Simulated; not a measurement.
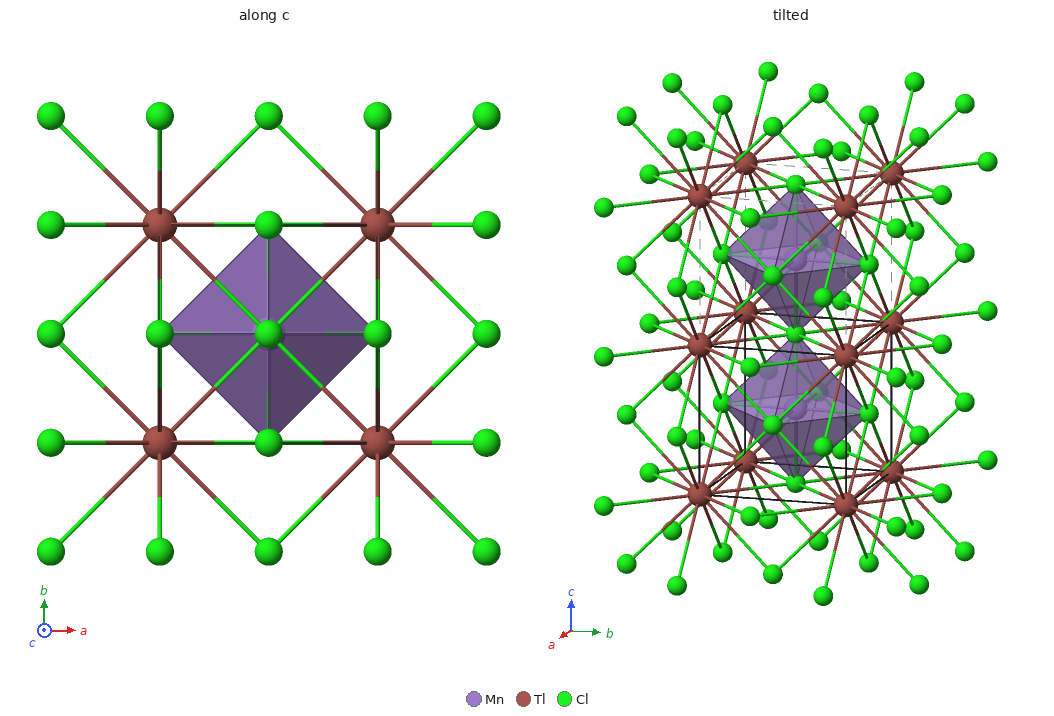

The crystal in a polyhedral representation, seen along the c axis and slightly off an axis. A 1×1×2 array of cells is drawn; the conventional unit cell has the solid edges. Some atoms of the next cells are drawn as well.

MnTlCl$_{3}$, space group Pm-3m (No. 221), a = 4.86 Å, b = 4.86 Å, c = 4.86 Å, α = 90.00°, β = 90.00°, γ = 90.00°.

Theory: DFT PBE, scalar-relativistic, plane waves, PAW. Numerical settings: 420 eV cutoff, k-grid 6×6×6, Gaussian smearing of 0.02 eV, collinear spins. The state is ferromagnetic, in a cell of 5 atoms.

Question: Predict the gap.

Answer: A semiconductor at this level, with a gap of 0.44 eV on the k-mesh (the true edges may lie between mesh points, so the gap can be somewhat smaller).

Question: What is the pressure at this volume?

Answer: The computed pressure is 5.8 GPa (compressed: it would expand).

Source of the structure: a structure listed in the Materials Project. The cell was then strained or its atoms displaced on purpose. An electronic-structure calculation with the program was run on it.

At this level of theory the cell isn't at rest (compressed, at 6 GPa), so its distances can differ from those at equilibrium, the more so the softer the solid, and its magnetic state may change on relaxation.

Time and hardware: the PBE single point behind this (5 atoms in its input) took 15 s on one thread of Arm Neoverse V2. The command was `dft run input.yaml --threads 1 --pin off --max-ram 2560MiB --backend cpu --events-out ev --progress --plain --runs-dir out`. The host was shared, and the program was a development build.
